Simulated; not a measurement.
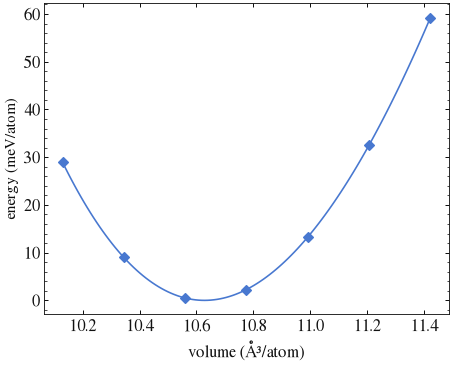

The figure shows the energy against volume for TaN, space group P-6m2 (No. 187).

Cell as given: a = 2.938 Å, b = 2.938 Å, c = 2.883 Å, α = 90.00°, β = 90.00°, γ = 120.00°; 2 atoms.

Calculation: plane-wave DFT, no spin polarisation; energies at scaled volumes of the given cell, shape and fractions fixed, counted from the fit's minimum, third-order Birch-Murnaghan fit. Level: PBEsol.

k mesh 10×10×9; occupations Fermi–Dirac; smearing width 0.05 eV; potentials built-in PAW; wave cutoff 420 eV; density cutoff 1680 eV.

This calculation gives: equilibrium volume 10.63 Å³/atom and bulk modulus 364 GPa.

Now the level changes from PBEsol to LDA. Predict the effect.

The equilibrium volume falls from 10.63 to 10.43 Å³/atom (−1.9 %) and the bulk modulus rises from 364 to 382 GPa (+4.9 %).

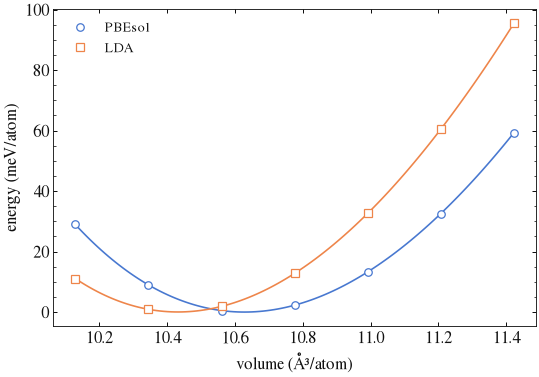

The two results together.

For both, limits of the calculation: shape and atomic fractions are frozen while scaling, which makes layered, chain and framework solids too stiff.

V0 and the bulk modulus come from third-order Birch–Murnaghan fits.

Wall times with 2 atoms in the input: PBEsol single point (7 runs), 0.98 to 1.4 s each; LDA single point (7 runs), 0.94 to 1.8 s each; PBEsol equation of state, 8 s; LDA equation of state, 8.3 s. They ran on 2 threads of Arm Neoverse V2. This isn't a like-for-like benchmark. The hosts were shared, so the times are rough. The program was a development build.
